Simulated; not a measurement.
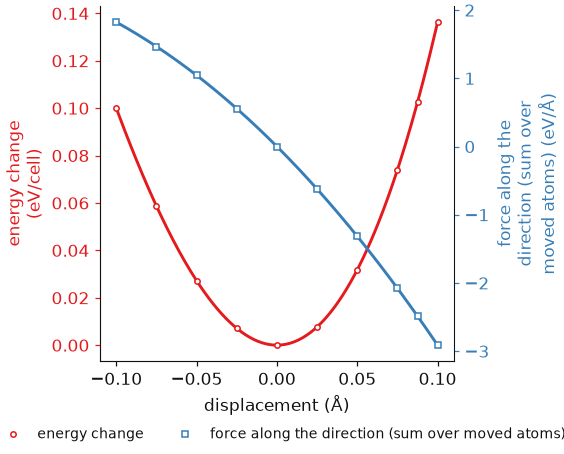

Energy change and force along the direction (sum over moved atoms) against displacement for BN, space group F-43m (No. 216).

The energy rises on both sides of the starting structure, which is therefore the lowest of these points. The energy change is 0.1000 eV/cell at displacement −0.1000 Å and 0.1363 eV/cell at 0.1000 Å; the lowest computed point is at displacement 0.0000 Å (0.0000 eV/cell). The force along the direction (sum over moved atoms) falls from 1.82 eV/Å at displacement −0.1000 Å to −2.91 eV/Å at 0.1000 Å, and changes sign near 0.000 Å. The harmonic force constant k (E = k x²/2 near the start) is 23.6 eV/Å².

How it was computed, with an electronic-structure code: all atoms of one element of a crystal moved along a line, all else fixed, by plane-wave density functional theory with PAW datasets, free energies less that of the undisturbed cell; scalar-relativistic. Level: PBE, no spin polarisation.

wave cutoff 420 eV; k mesh 12×12×12; occupations Gaussian; smearing width 0.05 eV; k shift (0, 0, 0) (mesh steps); start as given; moved element N; direction (0.5774, −0.5774, −0.5774) (Cartesian unit vector).

Starting cell:
```yaml
crystal:
  lattice:
    - [0.00000, 1.81300, 1.81300]
    - [1.81300, 0.00000, 1.81300]
    - [1.81300, 1.81300, 0.00000]
  atoms:
    - { symbol: B, position: [0.00000, 0.00000, 0.00000] }
    - { symbol: N, position: [0.75000, 0.75000, 0.75000] }
```

Note: reference crystal is not relaxed.

Timing: 10 of the runs behind this (PBE single point; inputs of 2 atoms) needed 0.98 to 5.1 s of wall time each (median 2.7 s), on one thread of Intel Xeon Platinum 8259CL (Skylake/Cascade Lake). Launch command: `dft run input.yaml --threads 1 --pin off --max-ram 2560MiB --backend cpu --events-out ev --progress --plain --runs-dir out`. The hosts were shared with other jobs. The program was a development build.
